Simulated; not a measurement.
Consider GaN (slab).

Input file:

```
crystal:
  lattice:
    - [3.2162589128, 0.0, 0.0]
    - [0.0, 3.2162589128, 0.0]
    - [0.0, 0.0, 25.2340731927]
  atoms:
    - { symbol: "N", position: [0.0, 0.5, 0.2972171771] }
    - { symbol: Ga, position: [0.5, 0.5, 0.3422800266] }
    - { symbol: "N", position: [0.5, 0.0, 0.3873428761] }
    - { symbol: Ga, position: [0.0, 0.0, 0.4324057257] }
    - { symbol: "N", position: [0.0, 0.5, 0.4774685752] }
    - { symbol: Ga, position: [0.5, 0.5, 0.5225314248] }
    - { symbol: "N", position: [0.5, 0.0, 0.5675942743] }
    - { symbol: Ga, position: [0.0, 0.0, 0.6126571239] }
    - { symbol: "N", position: [0.0, 0.5, 0.6577199734] }
    - { symbol: Ga, position: [0.5, 0.5, 0.7027828229] }
basis:
  ecutwfc: 420
kpoints:
  mp_grid: { grid: [8, 8, 1] }
hamiltonian:
  xc: pbe
scf:
  occupations: { method: gaussian, width: 0.05 }
output:
  forces: true
  stress: true
  eigenvalues: true
  write_density: true
  write_potential: true
  elf: true
  volumetric_format: npy
efield:
  axis: 3
  dipole_correction: true
  ramp_width: 0.04
```

Run with:

```sh
dft run input.yaml --threads 1 --pin off --max-ram 2560MiB --backend cpu --events-out ev --progress --plain --runs-dir out
```

Not relaxed (largest force component 1.7 eV/Å).

Theory: DFT PBE, scalar-relativistic, plane waves, PAW.

Q: What can the converged valence pseudo-density and electron localisation function tell about the bonding?

A: Ga–N (1.97 Å): the density is about 0.7 e/Å³ at the midpoint; the ELF peaks at about 0.85 in the valence shell of N, 0.7 Å from its nucleus, and is about 0.45 at the midpoint.

Q: Does the calculation give a band gap?

A: It has no gap at the Fermi level in this calculation.

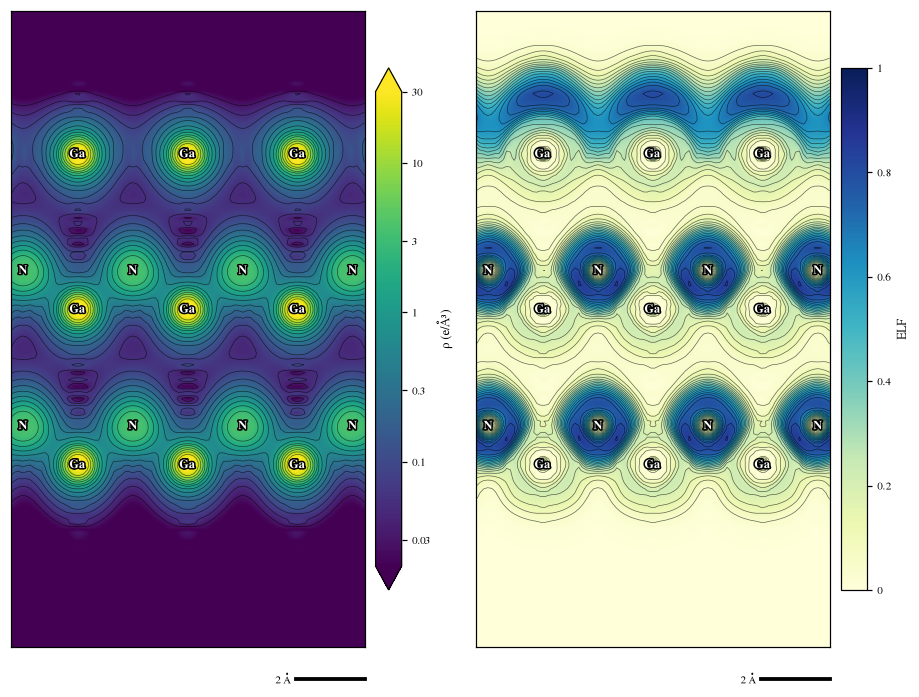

Computed valence pseudo-density and electron localisation function on the (100) plane of the calculation cell, a cut from vacuum to vacuum, in this order. 

The PBE single point behind this (10 atoms in its input) took 58 s of wall time on one thread of Intel Xeon at 2.7 GHz, with a peak memory of 0.59 GiB. The host was shared, and the program was a development build.
